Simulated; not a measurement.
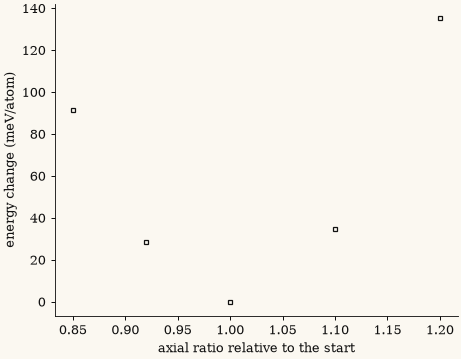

The picture above shows the energy change against relative axial ratio.

Calculation: deformation of a crystal at fixed volume, lengths along the axis scaled against those across it, fractional coordinates fixed, by plane-wave density functional theory with PAW datasets, free energies less that of the undisturbed cell, pressure positive in compression; scalar-relativistic. Level: PBEsol, no spin polarisation.

Question: For which of these solids was it computed?
A. SiGe, P6_3mc (No. 186), 21.3 Å³/atom, path axial
B. Ga₂AsP, R3m (No. 160), 21.3 Å³/atom, path axial
C. Ag, R-3m (No. 166), 16.7 Å³/atom, path axial

Answer: C, Ag: energy change from 0 meV/atom to 135 meV/atom. The others give: SiGe, energy change from 0 meV/atom to 533 meV/atom; Ga₂AsP, energy change from 0 meV/atom to 226 meV/atom.

For Ag, limits of the calculation: the atomic fractions, and in a volume scan the shape, are frozen while scaling, which makes layered, chain and framework solids too stiff.

For Ga₂AsP, limits of the calculation: gap closes along the scan on a mesh chosen for the insulator; the atomic fractions, and in a volume scan the shape, are frozen while scaling, which makes layered, chain and framework solids too stiff.

For SiGe, limits of the calculation: gap closes along the scan on a mesh chosen for the insulator; narrow smearing for a metal; reference crystal is not relaxed; the atomic fractions, and in a volume scan the shape, are frozen while scaling, which makes layered, chain and framework solids too stiff.

Time and hardware: 21 of the runs behind this (PBEsol single point; inputs of 3 to 4 atoms) took 9.6 to 58 s of wall time each (median 39 s), on one thread of various Intel Xeon processors. Launch command: `dft run input.yaml --threads 1 --pin off --max-ram 2560MiB --backend cpu --events-out ev --progress --plain --runs-dir out`. The hosts were shared, so the times are rough. The program was a development build.
